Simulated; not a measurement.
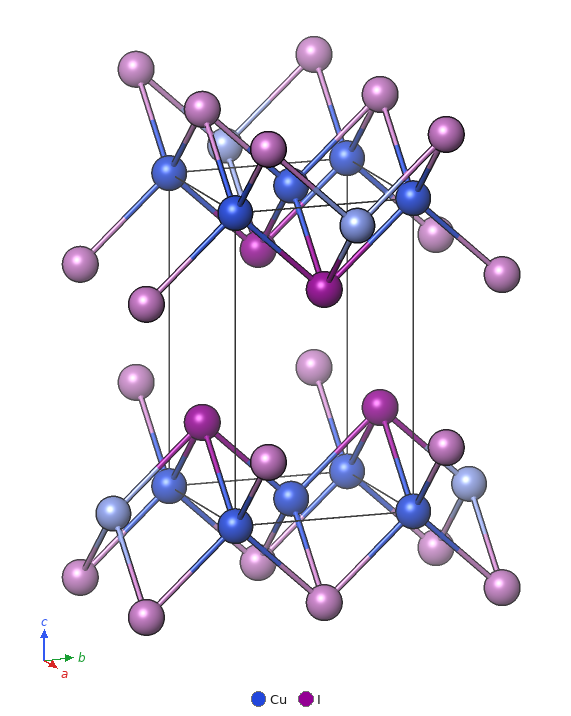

Structure drawing (ball-and-stick), viewed slightly off an axis. The conventional unit cell is outlined; an atom on or near a face, edge or corner is repeated at each equivalent position. Outside the box, the atoms bonded to those within are drawn, in fainter colours.

CuI, space group P4/nmm (No. 129), a = 3.906 Å, b = 3.906 Å, c = 6.614 Å, α = 90.00°, β = 90.00°, γ = 90.00°. The starting point was a structure listed in the Materials Project. The cell was then strained or its atoms displaced on purpose. It went into a calculation with the program.

This one geometry was computed with an electronic-structure code (DFT, plane waves, PAW) at three levels of theory: PBE, HSE06 and r2SCAN.

How does the band gap change with the level of theory?

PBE: a gap of 1.58 eV, direct; r2SCAN: a gap of 2.08 eV, direct; HSE06: a gap of 2.87 eV, direct.

Collect the results in a table.

| level | cutoff (eV) | k-mesh of the run's cell | gap (eV) | pressure (GPa) |
| --- | --- | --- | --- | --- |
| PBE | 420 | 6×6×4 | 1.58 | 3.7 |
| HSE06 | 420 | 4×4×4 | 2.87 | 3.9 |
| r2SCAN | 500 | 6×6×4 | 2.08 | 2.6 |

Gaps are taken on the k-mesh, the band path or extra points of each run.

Wall time of the runs with 4 atoms in the input: PBE single point, 2.9 s; r2SCAN single point, 5.6 s; HSE06 single point, 77 s. They ran on 4 threads of Intel Xeon Platinum 8259CL (Skylake/Cascade Lake). This isn't a like-for-like benchmark. The hosts were shared, and the program was a development build.
